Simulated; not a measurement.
WO3

```yaml
crystal:
  lattice:
    - [3.80620, 0.00000, 0.00000]
    - [0.00000, 3.80620, 0.00000]
    - [0.00000, 0.00000, 3.80620]
  atoms:
    - { symbol: W, position: [0.00000, 0.00000, 0.00000] }
    - { symbol: O, position: [0.50000, 0.00000, 0.00000] }
    - { symbol: O, position: [0.00000, 0.50000, 0.00000] }
    - { symbol: O, position: [0.00000, 0.00000, 0.50000] }
```

Space group Pm-3m; a structure from a database of computed crystals, not necessarily the ambient phase.

Level of theory: Kohn-Sham DFT of a periodic cell, PBEsol, built-in PAW.

In a PAW calculation such maps are meaningful between the atoms, not at the nuclei.

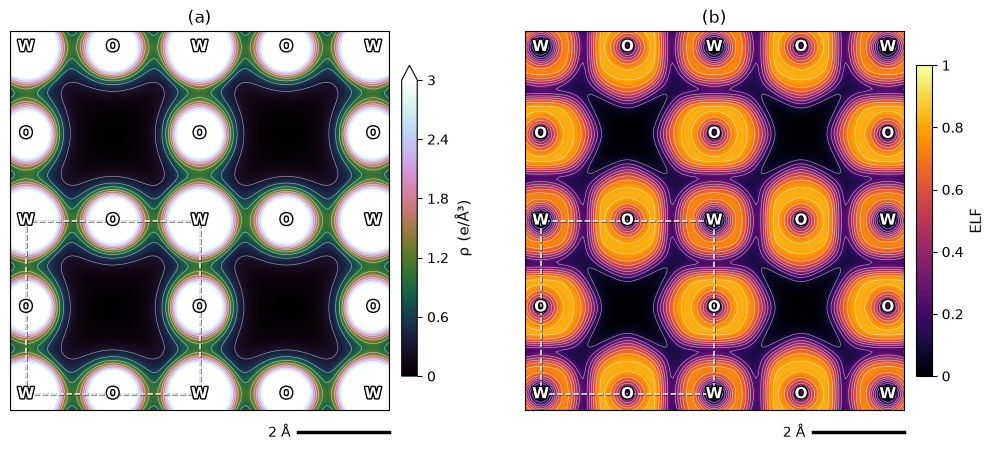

Figure 1. (a) valence charge density (pseudo); (b) electron localisation function on the (010) plane of the conventional cell.

**Interpret the plot.**

- The plane passes through W and O nuclei.
- W–O (1.90 Å): the density is about 1.1 e/Å³ at the midpoint; the ELF peaks at about 0.80 in the valence shell of O, 0.5 Å from its nucleus, and drops to about 0.25 between the two atoms.
- Between the atoms the lowest density in this plane is 0.02 e/Å³.
- The features right at W lie inside the PAW spheres, where the map follows smoothed inner orbitals and isn't to be read closely.

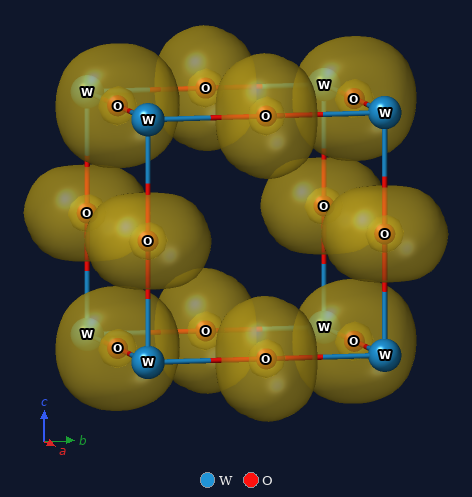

Figure 2. Isosurface of the electron localisation function at 0.6 (yellow), seen slightly off an axis. Only the valence region is drawn (cores and ρ < 0.01 e/Å³ removed). Sticks mark near contacts.

**Describe the localisation domains.**

At this value the surface marks out three regions wrapped around O (the valence shell of each), counted in one cell of 4 atoms. Any copies at cell faces, edges or corners count once.

**Metal or insulator at this level of theory?**

It is gapped, with a Kohn–Sham gap of 0.64 eV on the k-point mesh, an upper bound to the gap of this method.

A run of the PBEsol single point behind this (4 atoms in its input) took 2 s on one thread of Intel Xeon at 2.3 GHz, with a peak memory of 0.36 GiB. The command was `dft run input.yaml --threads 1 --pin off --max-ram 3584MiB --backend cpu --events-out ev --progress --plain --runs-dir out`. The host was shared, so the time is rough. The program was a development build.
